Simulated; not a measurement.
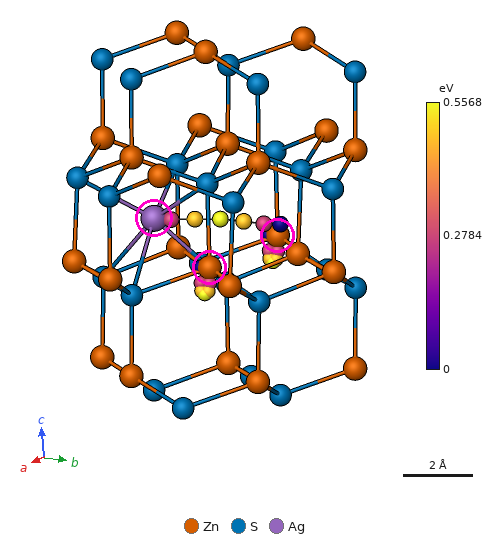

A search for the minimum-energy path of a defect cell of composition Zn9AgS9 (cell charge +1) (19 atoms in the cell) by the nudged elastic band. Images are numbered from 0 (start) to 6 (end). The start is drawn whole; smaller spheres mark the moving atoms (Zn, Ag) in the later images, joined by lines and coloured by the energy of the image relative to the start. A ball-and-stick model of the atoms within 6.1 Å of the middle of the path, seen slightly off an axis. The atoms that move most are ringed. Bonds to atoms that aren't drawn are left out.

All numbers below come from DFT PBE, scalar-relativistic, plane waves, PAW.

The input:
```yaml
crystal:
  lattice:
    - [0.0, -6.6618213955, 0.0]
    - [5.769306564, -3.3309106977, 0.0]
    - [0.0, -2.2206071318, 9.449287567]
  atoms:
    - { symbol: Zn, position: [0.6926146009, 0.6429176259, 0.995299658] }
    - { symbol: Zn, position: [0.3355164615, 0.3570845894, 0.9953451212] }
    - { symbol: Zn, position: [-0.0204964076, 1.0000099231, 0.994992707] }
    - { symbol: Zn, position: [0.4466498492, 0.6676331206, 0.6634608798] }
    - { symbol: Zn, position: [0.1142988375, 0.3323664238, 0.6634416864] }
    - { symbol: Zn, position: [0.778087461, 1.44756e-05, 0.6637777778] }
    - { symbol: Zn, position: [0.2193447839, 0.6707135853, 0.3448803782] }
    - { symbol: Zn, position: [0.8901004919, 0.3291775018, 0.3448614228] }
    - { symbol: Zn, position: [0.5493686293, 0.9999161864, 0.3425975551] }
    - { symbol: S, position: [0.5910087728, 0.6578414037, 0.2542467018] }
    - { symbol: S, position: [0.2489045581, 0.3420408677, 0.2542688183] }
    - { symbol: S, position: [0.9086974993, -5.67615e-05, 0.2542914639] }
    - { symbol: S, position: [0.1378210433, 0.6671920545, 0.5889960641] }
    - { symbol: S, position: [0.8050106909, 0.3328225764, 0.5889804014] }
    - { symbol: S, position: [0.4718055954, -9.3328e-06, 0.5861062613] }
    - { symbol: S, position: [0.3633511808, 0.6761220346, 0.9133012869] }
    - { symbol: S, position: [0.0394970969, 0.3238789571, 0.9132860585] }
    - { symbol: S, position: [0.6867670189, 1.0000093328, 0.913730903] }
    - { symbol: Ag, position: [0.2943217841, -3.45122e-05, 0.1204458165] }
total_charge: 1
basis:
  ecutwfc: 420
  xc_grid: 2
kpoints:
  mp_grid: { grid: [2, 2, 2], shift: [0.0, 0.0, 0.0] }
hamiltonian:
  xc: pbe
scf:
  occupations: { method: gaussian, width: 0.02 }
output:
  forces: true
neb:
  images: 5
  f_tol: 0.05
  max_iterations: 70
  order_check: false
  final_atoms:
    - { symbol: Zn, position: [0.646170259, 0.6666765898, 0.994992707] }
    - { symbol: Zn, position: [0.3592812676, 0.3095842926, 0.995299658] }
    - { symbol: Zn, position: [0.0021831282, 1.0237512561, 0.9953451212] }
    - { symbol: Zn, position: [0.4447541276, 0.6666811422, 0.6637777778] }
    - { symbol: Zn, position: [0.1133165158, 0.3342997873, 0.6634608798] }
    - { symbol: Zn, position: [0.7809655042, -0.0009669095, 0.6634416864] }
    - { symbol: Zn, position: [0.2160352959, 0.6665828531, 0.3425975551] }
    - { symbol: Zn, position: [0.8860114505, 0.337380252, 0.3448803782] }
    - { symbol: Zn, position: [0.5567671585, 0.9958441684, 0.3448614228] }
    - { symbol: S, position: [0.575364166, 0.6666099051, 0.2542914639] }
    - { symbol: S, position: [0.2576754395, 0.3245080704, 0.2542467018] }
    - { symbol: S, position: [0.9155712247, 0.0087075343, 0.2542688183] }
    - { symbol: S, position: [0.1384722621, 0.6666573339, 0.5861062613] }
    - { symbol: S, position: [0.80448771, 0.3338587212, 0.5889960641] }
    - { symbol: S, position: [0.4716773575, -0.0005107569, 0.5889804014] }
    - { symbol: S, position: [0.3534336855, 0.6666759994, 0.913730903] }
    - { symbol: S, position: [0.0300178474, 0.3427887013, 0.9133012869] }
    - { symbol: S, position: [0.7061637636, 0.9905456237, 0.9132860585] }
    - { symbol: Ag, position: [-0.0390115492, 0.6666321545, 0.1204458165] }
```

Run as
```bash
dft run input.yaml --threads 4 --pin off --max-ram 10240MiB --backend cpu --events-out ev --progress --plain --runs-dir out
```

Q: What moves, how far, and at what cost in energy?

A: The Ag atom travels furthest, 3.85 Å from end to end, along [−1 2 0], on a path that bends up to 0.31 Å away from the straight line. At the highest image its nearest neighbour (S) is 2.33 Å away, against 2.60 Å at the start, and the surrounding atoms stand up to 0.77 Å off the mean of their end positions. The barrier is about 0.56 eV in both directions, with image 3 at the top; the ends have the same energy. The band is converged.

Limits of the set-up: the periodic images lie only 6.7 Å apart, so the values are limited by the cell's size; the cell is charged, on a uniform background, and energies carry no finite-size correction.

Cost: 5.9 min on 4 threads of Arm Neoverse V2, with other jobs on the host, peak memory 1.9 GiB.
